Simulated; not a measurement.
## Electronic structure of Co (slab) in real space

Input file:

```
crystal:
  lattice:
    - [2.456418903, 0.0, 0.0]
    - [-1.2282094515, 2.1273211723, 0.0]
    - [0.0, 0.0, 20.969471087]
  atoms:
    - { symbol: Co, position: [0.6666666667, 0.3333333333, 0.4053511872], spin: 1.8 }
    - { symbol: Co, position: [0.3333333333, 0.6666666667, 0.4999973974], spin: 1.8 }
    - { symbol: Co, position: [0.6666666667, 0.3333333333, 0.5946488128], spin: 1.8 }
basis:
  ecutwfc: 420
kpoints:
  mp_grid: { grid: [12, 12, 1] }
hamiltonian:
  xc: pbesol
scf:
  occupations: { method: gaussian, width: 0.1 }
output:
  forces: true
  eigenvalues: true
  populations: true
  write_density: true
  write_potential: true
  elf: true
  volumetric_format: npy
magnetization:
  spin_polarized: true
relax:
  adjacent_minimum: "off"
  f_tol: 0.03
  max_steps: 70
  constraints: [{ sites: [0] }]
efield:
  axis: 3
  dipole_correction: true
  ramp_width: 0.04
```

Launched as:

```sh
dft run input.yaml --threads 1 --pin off --max-ram 2560MiB --backend cpu --events-out ev --progress --plain --runs-dir out
```

The fields are those of the relaxed geometry.

Spin-polarised.

Computed with DFT PBEsol, scalar-relativistic, plane waves, PAW.

Core electrons are frozen (PAW), and the valence fields are smoothed inside the atomic spheres.

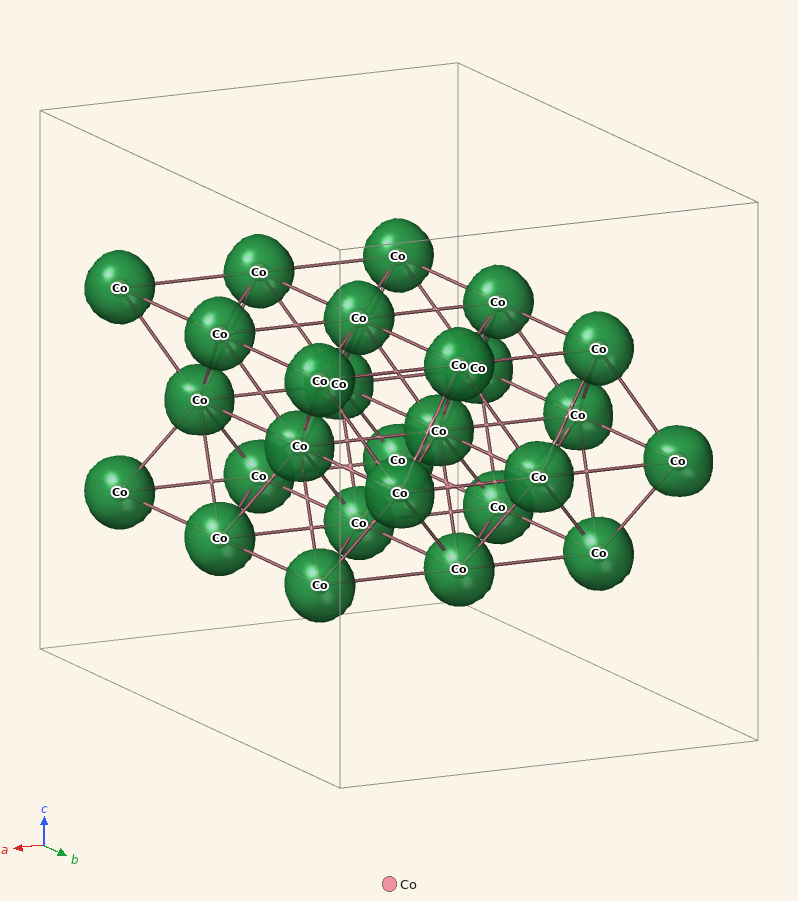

Figure 1. Isosurfaces of the spin density at +0.4 (green) and −0.4 e/Å³ (red), seen at an oblique angle. Sticks mark near contacts.

> Which atoms carry the moments, and with what signs?

The largest spin moments sit on Co: +1.8 μB (×3) in one cell of 3 atoms: parallel moments (a ferromagnetic arrangement) in this solution. The cell of the calculation (3 atoms) carries 5.1 μB of net spin moment. Only one sign reaches the isovalue.

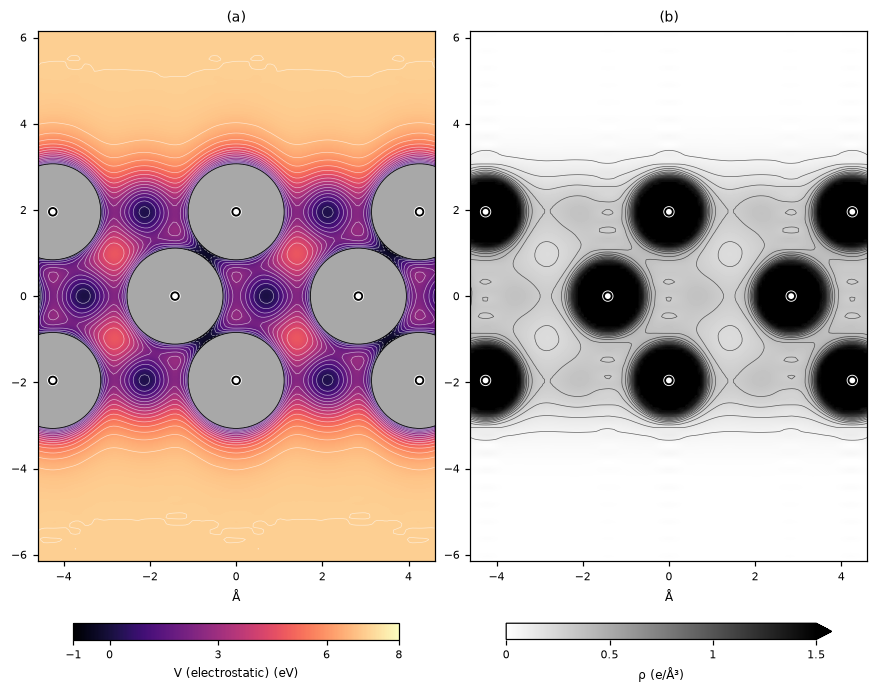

Figure 2. (a) electrostatic potential (local pseudopotential plus Hartree) felt by an electron; (b) valence charge density (pseudo) on the (110) plane of the calculation cell, a cut from vacuum to vacuum. Circles mark the nuclei in the plane (Co). Grey discs cover the atomic cores in the potential map.

> Interpret the plot.

- Atoms in the plane: Co.
- Co–Co (2.42 Å): ρ is about 0.39 e/Å³ halfway.
- The density dies away to nearly zero in the vacuum.
- Outside the cores the potential energy rises away from the atoms and is highest in the vacuum; its zero is arbitrary.

> Does the calculation make it a metal, or give it a gap?

It is metallic or semimetallic at this level of theory: no gap opens.

A run of the PBEsol relaxation behind this (3 atoms in its input) took 3.4 min (wall time) on one thread of Intel Xeon at 2.5 GHz (Skylake/Cascade Lake), with a peak memory of 0.44 GiB. The host was shared with other jobs. The program was a development build.
